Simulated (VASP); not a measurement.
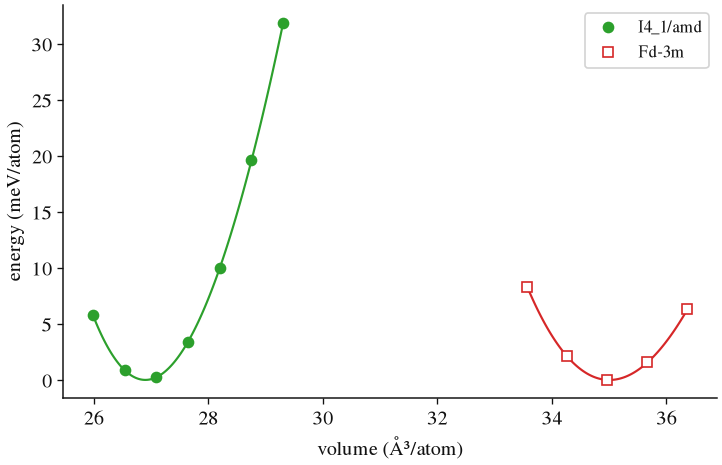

The plot gives the computed energy against volume, with one curve for each structure, for Sn. Each energy curve has its own zero, so the curves don't rank the structures.

Method: plane-wave DFT, no spin polarisation; energies at scaled volumes of the given cell, shape and fractions fixed, counted from the fit's minimum, third-order Birch-Murnaghan fit (VASP 6.6.1). Level: PBEsol.

```csv
setting,value
occupations,Fermi–Dirac
smearing width,0.05 eV
potentials,"VASP PAW PBE potentials, recommended"
wave cutoff,520 eV
```

Settings that differ: I4_1/amd: k mesh 9×9×9; Fd-3m: k mesh 6×6×6.

Order the curves by fitted equilibrium volume, smallest first.

Answer. I4_1/amd 26.904, Fd-3m 35.003 Å³/atom.

Order the curves by fitted bulk modulus, smallest first.

Answer. Fd-3m 41.4, I4_1/amd 55.8 GPa.

Limits of the calculation: the atomic fractions, and in a volume scan the shape, are frozen while scaling, which makes layered, chain and framework solids too stiff.

Wall-clock times with 2 atoms in the input: PBEsol equation of state (13 runs), 18 s to 6 min each; PBEsol single point, 54 s. They ran on one MPI rank of Intel Xeon 6975P-C (Granite Rapids) or Intel Xeon Platinum 8259CL (Skylake/Cascade Lake). Each time covers all that its run computed. The hosts were shared with other jobs.
